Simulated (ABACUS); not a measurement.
Ge: band-structure run

- system: Ge (Fd-3m, 2 atoms in the cell)
- method: Kohn-Sham DFT of a periodic cell, RPBE, PseudoDojo NC SR 0.4.1 PBE standard, no spin polarisation (ABACUS 3.10.1)

The structure derives from an entry of the Crystallography Open Database. It belongs to a series of runs on one base structure; here: bands on the converged density.

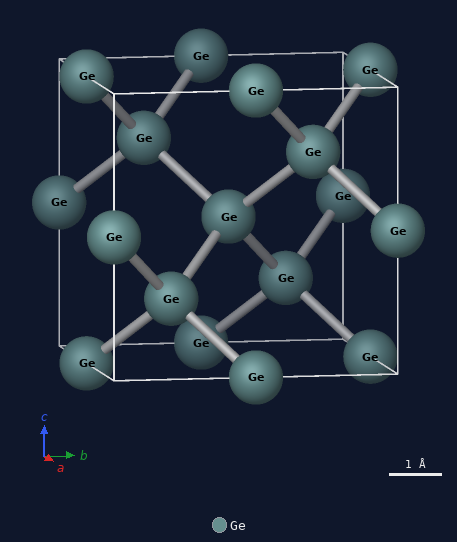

The structure as given in the input (ball-and-stick view of the cell 4 times as large as that of the calculation, set on its symmetry axes, seen slightly off an axis). Near neighbours in the crystal (not all of them lie inside the picture): Ge has 4 Ge at 2.45 Å.

The input
```
INPUT_PARAMETERS
suffix              Ge
calculation         nscf
basis_type          pw
pseudo_dir          ./
symmetry            -1
dft_functional      GGA_X_RPBE+GGA_C_PBE
ecutwfc             79.0
pseudo_rcut         10
nspin               1
nbands              24
ks_solver           dav
smearing_method     fd
smearing_sigma      0.00367493
scf_thr             1e-08
scf_nmax            100
mixing_type         broyden
mixing_beta         0.7
init_chg            file
pw_diag_thr         1e-07
out_band            1
kpar                4
```

File STRU
```
ATOMIC_SPECIES
Ge 72.6300 Ge.upf

LATTICE_CONSTANT
1.8897261246

LATTICE_VECTORS
0.0000000000 2.8289100000 2.8289100000
2.8289100000 0.0000000000 2.8289100000
2.8289100000 2.8289100000 0.0000000000

ATOMIC_POSITIONS
Direct

Ge
0.0
2
0.7500000000 0.7500000000 0.7500000000 1 1 1
0.5000000000 0.5000000000 0.5000000000 1 1 1
```

File KPT
```
K_POINTS
12
Line
0.00000000 0.00000000 0.00000000 10 // G
0.50000000 0.00000000 0.50000000 10 // X
0.50000000 0.25000000 0.75000000 10 // W
0.37500000 0.37500000 0.75000000 10 // K
0.00000000 0.00000000 0.00000000 10 // G
0.50000000 0.50000000 0.50000000 10 // L
0.62500000 0.25000000 0.62500000 10 // U
0.50000000 0.25000000 0.75000000 10 // W
0.50000000 0.50000000 0.50000000 10 // L
0.37500000 0.37500000 0.75000000 1 // K
0.62500000 0.25000000 0.62500000 10 // U
0.50000000 0.00000000 0.50000000 1 // X
```

Run on 4 threads of Intel Xeon (Sapphire Rapids), 16 GiB of memory available, shared host.

Run as:
```bash
OMP_NUM_THREADS=1 mpirun -np 4 abacus > log
```

Output
```
ABACUS v3.10.1

               Atomic-orbital Based Ab-initio Computation at UStc

 ------------------------------------------------------------------------------------

 READING GENERAL INFORMATION
                           global_out_dir = OUT.Ge/
                           global_in_card = INPUT
                               pseudo_dir = ./
                              orbital_dir =
                                    DSIZE = 4
                                    GSIZE = 1

 READING UNITCELL INFORMATION
                                    ntype = 1
                  lattice constant (Bohr) = 1.88973
              lattice constant (Angstrom) = 1

 READING ATOM TYPE 1
                               atom label = Ge
                      L=0, number of zeta = 1
                      L=1, number of zeta = 1
                      L=2, number of zeta = 1
             number of atom for this type = 2

                        TOTAL ATOM NUMBER = 2
DIRECT COORDINATES
    atom                   x                   y                   z     mag                  vx                  vy                  vz
taud_Ge1            0.7500000000        0.7500000000        0.7500000000  0.0000        0.0000000000        0.0000000000        0.0000000000
taud_Ge2            0.5000000000        0.5000000000        0.5000000000  0.0000        0.0000000000        0.0000000000        0.0000000000

                          Volume (Bohr^3) = 305.551
                             Volume (A^3) = 45.278

 Lattice vectors: (Cartesian coordinate: in unit of a_0)
                   +0            +2.82891            +2.82891
             +2.82891                  +0            +2.82891
             +2.82891            +2.82891                  +0
 Reciprocal vectors: (Cartesian coordinate: in unit of 2 pi/a_0)
            -0.176747           +0.176747           +0.176747
            +0.176747           -0.176747           +0.176747
            +0.176747           +0.176747           -0.176747
 The esolver type has been set to : ksdft_pw

                PAO radial cut off (Bohr) = 10

 Read in pseudopotential file is Ge.upf
                     pseudopotential type = NC
          exchange-correlation functional = PBE
                 nonlocal core correction = 1
                        valence electrons = 14
                                     lmax = 2
                           number of zeta = 3
                     number of projectors = 6
                           L of projector = 0
                           L of projector = 0
                           L of projector = 1
                           L of projector = 1
                           L of projector = 2
                           L of projector = 2
 XC functional updated to : GGA_X_RPBE+GGA_C_PBE
          exchange-correlation functional = GGA_X_RPBE+GGA_C_PBE
     initial pseudo atomic orbital number = 18

 SETUP THE ELECTRONS NUMBER
            electron number of element Ge = 14
      total electron number of element Ge = 28
            AUTOSET number of electrons:  = 28
                           occupied bands = 14
                                   NBANDS = 24
                                   NLOCAL = 18

%%%%%%%%%%%%%%%%%%%%%%%%%%%%%%%%%%%%%%%%%%%%%%%%%%%%%%%%%%%%%%%%%%%%%%%%%%%%%%%%%%%%%%%%%%%%%%%%%%%%%%%%%%
 Warning: the number of valence electrons in pseudopotential > 4 for Ge: [Ar] 3d10 4s2 4p2
 Pseudopotentials with additional electrons can yield (more) accurate outcomes, but may be less efficient.
 If you're confident that your chosen pseudopotential is appropriate, you can safely ignore this warning.
%%%%%%%%%%%%%%%%%%%%%%%%%%%%%%%%%%%%%%%%%%%%%%%%%%%%%%%%%%%%%%%%%%%%%%%%%%%%%%%%%%%%%%%%%%%%%%%%%%%%%%%%%%

 SETUP THE PLANE WAVE BASIS
 energy cutoff for charge/potential (unit:Ry) = 316
            fft grid for charge/potential = [ 45, 45, 45 ]
                        fft grid division = [ 1, 1, 1 ]
        big fft grid for charge/potential = [ 45, 45, 45 ]
                                     nbxx = 91125
                                     nrxx = 91125

 SETUP PLANE WAVES FOR CHARGE/POTENTIAL
                    number of plane waves = 29003
                         number of sticks = 1261

 PARALLEL PW FOR CHARGE/POTENTIAL
     PROC   COLUMNS(POT)             PW
        1           1261          29003
 --------------- sum -------------------
        1           1261          29003
                            number of |g| = 308
                                  max |g| = 28.584
                                  min |g| = 0

----------- Double Check Mixing Parameters Begin ------------
mixing_type: broyden
mixing_beta: 0.7
mixing_gg0: 1
mixing_gg0_min: 0.1
mixing_ndim: 8
----------- Double Check Mixing Parameters End ------------

 SETUP K-POINTS
                                    nspin = 1
                                   nkstot = 102
K-POINTS DIRECT COORDINATES
 KPOINTS    DIRECT_X    DIRECT_Y    DIRECT_Z  WEIGHT
       1  0.00000000  0.00000000  0.00000000  1.0000
       2  0.05000000  0.00000000  0.05000000  1.0000
       3  0.10000000  0.00000000  0.10000000  1.0000
       4  0.15000000  0.00000000  0.15000000  1.0000
       5  0.20000000  0.00000000  0.20000000  1.0000
       6  0.25000000  0.00000000  0.25000000  1.0000
       7  0.30000000  0.00000000  0.30000000  1.0000
       8  0.35000000  0.00000000  0.35000000  1.0000
       9  0.40000000  0.00000000  0.40000000  1.0000
      10  0.45000000  0.00000000  0.45000000  1.0000
      11  0.50000000  0.00000000  0.50000000  1.0000
      12  0.50000000  0.02500000  0.52500000  1.0000
      13  0.50000000  0.05000000  0.55000000  1.0000
      14  0.50000000  0.07500000  0.57500000  1.0000
      15  0.50000000  0.10000000  0.60000000  1.0000
      16  0.50000000  0.12500000  0.62500000  1.0000
      17  0.50000000  0.15000000  0.65000000  1.0000
      18  0.50000000  0.17500000  0.67500000  1.0000
      19  0.50000000  0.20000000  0.70000000  1.0000
      20  0.50000000  0.22500000  0.72500000  1.0000
      21  0.50000000  0.25000000  0.75000000  1.0000
      22  0.48750000  0.26250000  0.75000000  1.0000
      23  0.47500000  0.27500000  0.75000000  1.0000
      24  0.46250000  0.28750000  0.75000000  1.0000
      25  0.45000000  0.30000000  0.75000000  1.0000
      26  0.43750000  0.31250000  0.75000000  1.0000
      27  0.42500000  0.32500000  0.75000000  1.0000
      28  0.41250000  0.33750000  0.75000000  1.0000
      29  0.40000000  0.35000000  0.75000000  1.0000
      30  0.38750000  0.36250000  0.75000000  1.0000
[... 72 further k points ...]

           k-point number in this process = 26
       minimum distributed K point number = 25

[... K-POINTS CARTESIAN COORDINATES: 26 rows ...]

[... K-POINTS DIRECT COORDINATES: 26 rows ...]

 SETUP PLANE WAVES FOR WAVE FUNCTIONS
     energy cutoff for wavefunc (unit:Ry) = 79
              fft grid for wave functions = [ 45, 45, 45 ]
                    number of plane waves = 4477
                         number of sticks = 361

 PARALLEL PW FOR WAVE FUNCTIONS
     PROC   COLUMNS(POT)             PW
        1            361           4477
 --------------- sum -------------------
        1            361           4477

 SETUP NONLOCAL PSEUDOPOTENTIALS IN PLANE WAVE BASIS
 Ge non-local projectors:
 projector 1 L=0
 projector 2 L=0
 projector 3 L=1
 projector 4 L=1
 projector 5 L=2
 projector 6 L=2
      TOTAL NUMBER OF NONLOCAL PROJECTORS = 36

 Init Non-Local PseudoPotential table :
 Init Non-Local-Pseudopotential done.

                                     npwx = 3695

 Make real space PAO into reciprocal space.
       max mesh points in Pseudopotential = 1001
     dq(describe PAO in reciprocal space) = 0.01
                                    max q = 1071

 number of pseudo atomic orbitals for Ge is 3
WARNING: norm of atomic wavefunction # 3 of atomic type Ge is 0.999795, renormalized

 -------------------------------------------
 NONSELF-CONSISTENT
 -------------------------------------------
                                 init_chg = file
 try to read charge from file
 Read in the charge density: OUT.Ge//Ge-CHARGE-DENSITY.restart

 PW ALGORITHM --------------- ION=   1  ELEC=   1--------------------------------

 k(1/102) Iter steps (avg)=10 threshold=1e-07
 k(2/102) Iter steps (avg)=9 threshold=1e-07
 k(3/102) Iter steps (avg)=9 threshold=1e-07
 k(4/102) Iter steps (avg)=9 threshold=1e-07
 k(5/102) Iter steps (avg)=9 threshold=1e-07
 k(6/102) Iter steps (avg)=10 threshold=1e-07
 k(7/102) Iter steps (avg)=11 threshold=1e-07
 k(8/102) Iter steps (avg)=13 threshold=1e-07
 k(9/102) Iter steps (avg)=11 threshold=1e-07
 k(10/102) Iter steps (avg)=10 threshold=1e-07
 k(11/102) Iter steps (avg)=9 threshold=1e-07
 k(12/102) Iter steps (avg)=10 threshold=1e-07
 k(13/102) Iter steps (avg)=10 threshold=1e-07
 k(14/102) Iter steps (avg)=10 threshold=1e-07
 k(15/102) Iter steps (avg)=11 threshold=1e-07
 k(16/102) Iter steps (avg)=11 threshold=1e-07
 k(17/102) Iter steps (avg)=14 threshold=1e-07
 k(18/102) Iter steps (avg)=14 threshold=1e-07
 k(19/102) Iter steps (avg)=13 threshold=1e-07
 k(20/102) Iter steps (avg)=15 threshold=1e-07
 k(21/102) Iter steps (avg)=13 threshold=1e-07
 k(22/102) Iter steps (avg)=15 threshold=1e-07
 k(23/102) Iter steps (avg)=16 threshold=1e-07
 k(24/102) Iter steps (avg)=12 threshold=1e-07
 k(25/102) Iter steps (avg)=12 threshold=1e-07
 k(26/102) Iter steps (avg)=11 threshold=1e-07
[... levels at 26 k points of this process ...]

 Density error is 0.00000000000
                          Error Threshold = 1.00000000000e-07
----------------------------------------------------------
     Energy           Rydberg                 eV
----------------------------------------------------------
 E_KohnSham     -357.5352451751      -4864.5165702078
 E_KS(sigma->0) -357.5351154202      -4864.5148048025
 E_Harris       -357.5352451751      -4864.5165702078
 E_band         -19.8634017353       -270.2554452635
 E_one_elec     -183.2683843519      -2493.4942904395
 E_Hartree      110.8591143518       1508.3156304182
 E_xc           -87.6249574622       -1192.1987084938
 E_Ewald        -197.5007582031      -2687.1356708822
 E_entropy(-TS) -0.0002595097        -0.0035308105
 E_descf        0.0000000000         0.0000000000
 E_exx          0.0000000000         0.0000000000
 E_Fermi        0.7230387522         9.8374469044
----------------------------------------------------------

 charge density convergence is achieved
 final etot is -4864.5165702 eV
 EFERMI = 9.8374469044 eV

 STATE ENERGY(eV) AND OCCUPATIONS    NSPIN == 1
 1/26 kpoint (Cartesian) = 0.0000 0.0000 0.0000 (3695 pws)
       1       -15.2754      0.0196078
       2       -15.2754      0.0196078
       3       -15.2754      0.0196078
       4       -15.2418      0.0196078
       5       -15.2418      0.0196078
       6       -15.0336      0.0196078
       7       -15.0336      0.0196078
       8       -15.0336      0.0196078
       9       -15.0222      0.0196078
      10       -15.0222      0.0196078
      11       -3.02359      0.0196078
      12        9.70997      0.0181872
      13        9.70997      0.0181872
      14        9.70997      0.0181872
      15        9.90895     0.00378604
      16        12.2580    1.85311e-23
      17        12.2580    1.85311e-23
      18        12.2580    1.85310e-23
      19        16.3350    7.17105e-59
      20        19.0574    1.61769e-82
      21        19.0574    1.61769e-82
      22        20.5662        0.00000
      23        20.5662        0.00000
      24        20.5662        0.00000

 2/26 kpoint (Cartesian) = 0.0000 0.017675 0.0000 (3643 pws)
       1       -15.2776      0.0196078
       2       -15.2764      0.0196078
       3       -15.2764      0.0196078
       4       -15.2404      0.0196078
       5       -15.2371      0.0196078
       6       -15.0429      0.0196078
       7       -15.0322      0.0196078
       8       -15.0322      0.0196078
       9       -15.0235      0.0196078
      10       -15.0159      0.0196078
      11       -2.98273      0.0196078
      12        8.83431      0.0196078
      13        9.51643      0.0195760
      14        9.51643      0.0195760
      15        10.7698    1.56364e-10
      16        12.1325    2.27841e-22
      17        12.5040    1.35207e-25
      18        12.5040    1.35207e-25
      19        16.5532    9.11867e-61
      20        18.4462    3.29397e-77
      21        19.1002    6.87617e-83
      22        20.6498        0.00000
      23        20.6498        0.00000
      24        21.0383        0.00000

 3/26 kpoint (Cartesian) = 0.0000 0.035349 0.0000 (3623 pws)
       1       -15.2815      0.0196078
       2       -15.2791      0.0196078
       3       -15.2791      0.0196078
       4       -15.2362      0.0196078
       5       -15.2255      0.0196078
       6       -15.0588      0.0196078
       7       -15.0280      0.0196078
       8       -15.0280      0.0196078
       9       -15.0273      0.0196078
      10       -15.0092      0.0196078
      11       -2.86035      0.0196078
      12        7.87055      0.0196078
      13        9.08087      0.0196078
      14        9.08087      0.0196078
      15        11.6620    2.78075e-18
      16        11.8239    1.09298e-19
      17        13.0958    9.77966e-31
      18        13.0958    9.77966e-31
      19        17.1386    7.51273e-66
      20        17.4901    6.64214e-69
      21        19.2285    5.28194e-84
      22        20.9013        0.00000
      23        20.9013        0.00000
      24        21.6599        0.00000

 4/26 kpoint (Cartesian) = 0.0000 0.053024 0.0000 (3627 pws)
       1       -15.2843      0.0196078
       2       -15.2832      0.0196078
       3       -15.2832      0.0196078
       4       -15.2293      0.0196078
       5       -15.2102      0.0196078
       6       -15.0774      0.0196078
       7       -15.0336      0.0196078
       8       -15.0217      0.0196078
       9       -15.0217      0.0196078
      10       -15.0056      0.0196078
      11       -2.65704      0.0196078
      12        6.91649      0.0196078
      13        8.58214      0.0196078
      14        8.58214      0.0196078
      15        11.4478    2.01994e-16
      16        12.3819    1.55450e-24
      17        13.8516    2.66773e-37
      18        13.8516    2.66773e-37
      19        16.7333    2.48775e-62
      20        17.9695    4.55445e-73
      21        19.4425    7.31140e-86
      22        21.3226        0.00000
      23        21.3226        0.00000
      24        22.2020        0.00000

 5/26 kpoint (Cartesian) = 0.0000 0.070699 0.0000 (3623 pws)
       1       -15.2881      0.0196078
       2       -15.2881      0.0196078
       3       -15.2847      0.0196078
       4       -15.2199      0.0196078
       5       -15.1925      0.0196078
       6       -15.0978      0.0196078
       7       -15.0422      0.0196078
       8       -15.0140      0.0196078
       9       -15.0140      0.0196078
      10       -15.0055      0.0196078
      11       -2.37387      0.0196078
      12        5.97687      0.0196078
      13        8.10051      0.0196078
      14        8.10051      0.0196078
      15        11.0825    3.00331e-13
      16        12.7050    2.42558e-27
      17        14.6866    1.49077e-44
      18        14.6866    1.49077e-44
      19        16.4803    3.92349e-60
      20        18.9551    1.25233e-81
      21        19.7424    1.81632e-88
      22        21.9160        0.00000
      23        21.9160        0.00000
      24        22.7743        0.00000

 6/26 kpoint (Cartesian) = 0.0000 0.088373 0.0000 (3615 pws)
       1       -15.2934      0.0196078
       2       -15.2934      0.0196078
       3       -15.2822      0.0196078
       4       -15.2083      0.0196078
       5       -15.1733      0.0196078
       6       -15.1195      0.0196078
       7       -15.0530      0.0196078
       8       -15.0090      0.0196078
       9       -15.0057      0.0196078
      10       -15.0057      0.0196078
      11       -2.01238      0.0196078
      12        5.05451      0.0196078
      13        7.66908      0.0196078
      14        7.66908      0.0196078
      15        10.7697    1.56575e-10
      16        12.5212    9.58540e-26
      17        15.5629    3.64599e-52
      18        15.5629    3.64599e-52
      19        16.8618    1.90390e-63
      20        20.0265        0.00000
      21        20.1284        0.00000
      22        22.6821        0.00000
      23        22.6821        0.00000
      24        23.4475        0.00000

[... levels at 20 further k points ...]

 --------------------------------------------
 !FINAL_ETOT_IS -4864.516570207778 eV
 --------------------------------------------

 Output bands in file: OUT.Ge/BANDS_1.dat
```

Standard output
```
ABACUS
v3.10.1

               Atomic-orbital Based Ab-initio Computation at UStc

 dft_functional readin is: GGA_X_RPBE+GGA_C_PBE
 dft_functional in pseudopot file is: PBE
 Please make sure this is what you need

%%%%%%%%%%%%%%%%%%%%%%%%%%%%%%%%%%%%%%%%%%%%%%%%%%%%%%%%%%%%%%%%%%%%%%%%%%%%%%%%%%%%%%%%%%%%%%%%%%%%%%%%%
 Warning: the number of valence electrons in pseudopotential > 4 for Ge: [Ar] 3d10 4s2 4p2
 Pseudopotentials with additional electrons can yield (more) accurate outcomes, but may be less efficient.
 If you're confident that your chosen pseudopotential is appropriate, you can safely ignore this warning.
%%%%%%%%%%%%%%%%%%%%%%%%%%%%%%%%%%%%%%%%%%%%%%%%%%%%%%%%%%%%%%%%%%%%%%%%%%%%%%%%%%%%%%%%%%%%%%%%%%%%%%%%%

 UNIFORM GRID DIM        : 45 * 45 * 45
 UNIFORM GRID DIM(BIG)   : 45 * 45 * 45
func,idGGA_X_RPBE 117
func,idGGA_C_PBE 130
 ---------------------------------------------------------
 ---------------------------------------------------------
 SPIN    KPOINTS         PROCESSORS  THREADS
 1       102             4           4
 ---------------------------------------------------------
 Use plane wave basis
 ---------------------------------------------------------
 ELEMENT NATOM       XC
 Ge      2
 ---------------------------------------------------------
 Initial plane wave basis and FFT box
 ---------------------------------------------------------
 -------------------------------------------
 NONSELF-CONSISTENT :
 -------------------------------------------
 START CHARGE      : file
 ITER       ETOT/eV          EDIFF/eV         DRHO     TIME/s
 DA1     -4.86451657e+03   0.00000000e+00   0.0000e+00   9.32
```

Summary

| quantity | value |
| --- | --- |
| outcome | converged |
| space group (tolerance 0.01 Å) | Fd-3m (227) |
| electrons treated | 28 |
| Fermi energy of the self-consistent step | 9.821 eV |
| gap on the band path | 0.20 eV |
| wall time | 9.8 s (CPU time 39 s) |
| peak memory | 0.48 GiB |
